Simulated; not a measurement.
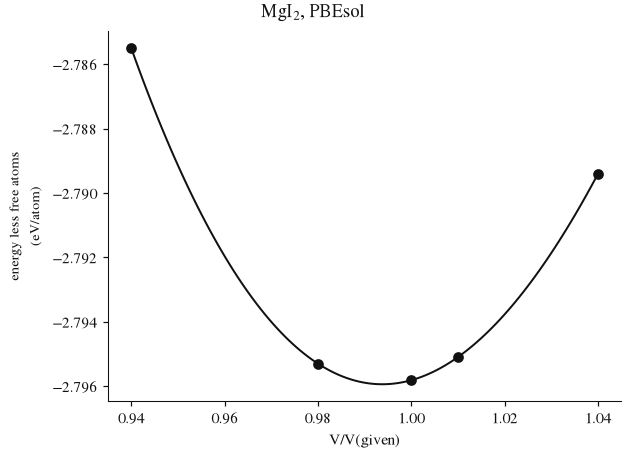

The picture above shows the energy less free atoms against V/V(given) for MgI₂, space group P-3m1 (No. 164).

Starting cell:
```cif
data_structure
_symmetry_space_group_name_H-M 'P 1'
_symmetry_Int_Tables_number 1
_cell_length_a 4.1537
_cell_length_b 4.1537
_cell_length_c 6.8620
_cell_angle_alpha 90.000
_cell_angle_beta 90.000
_cell_angle_gamma 120.000
_cell_volume 102.53
loop_
_atom_site_label
_atom_site_type_symbol
_atom_site_fract_x
_atom_site_fract_y
_atom_site_fract_z
_atom_site_occupancy
Mg1 Mg 0.00000 0.00000 0.00000 1
I1 I 0.33333 0.66667 0.75763 1
I2 I 0.66667 0.33333 0.24237 1
```

Calculation: periodic Kohn-Sham DFT of a crystal at fixed atoms, scaled to the stated factor times the given cell; pressure positive in compression, energy less spherical unpolarised free atoms. Level: PBEsol.

- method: all-electron LAPW
- relativity: scalar
- k mesh: 7×7×4
- occupations: Fermi–Dirac
- smearing width: 0.03 eV
- basis error target: 1 (meV/atom)
- nucleus: Gaussian

V(given) is 34.18 Å³/atom.

From this curve and the settings, what does the calculation give for the pressure at the same points?

The pressure falls from 1.923 GPa at V/V(given) 0.94 to −1.259 GPa at 1.04, and changes sign near 0.99.

| V/V(given) | pressure (GPa) |
| --- | --- |
| 0.94 | 1.923 |
| 0.98 | 0.438 |
| 1.00 | −0.191 |
| 1.01 | −0.480 |
| 1.04 | −1.259 |

Note: no spin-orbit coupling on heavy atoms; the atomic fractions, and in a volume scan the shape, are frozen while scaling, which makes layered, chain and framework solids too stiff.

Time and hardware: 5 timed runs behind this (inputs of 3 atoms) needed 6 to 11 s of wall time each (median 6.4 s), on one thread of AMD EPYC 9R45 (Zen 5). Launch command: `dft run input.yaml --threads 1 --pin off --max-ram 4096MiB --backend cpu --events-out ev --progress --plain --runs-dir out`. The hosts were shared, and the program was a development build.
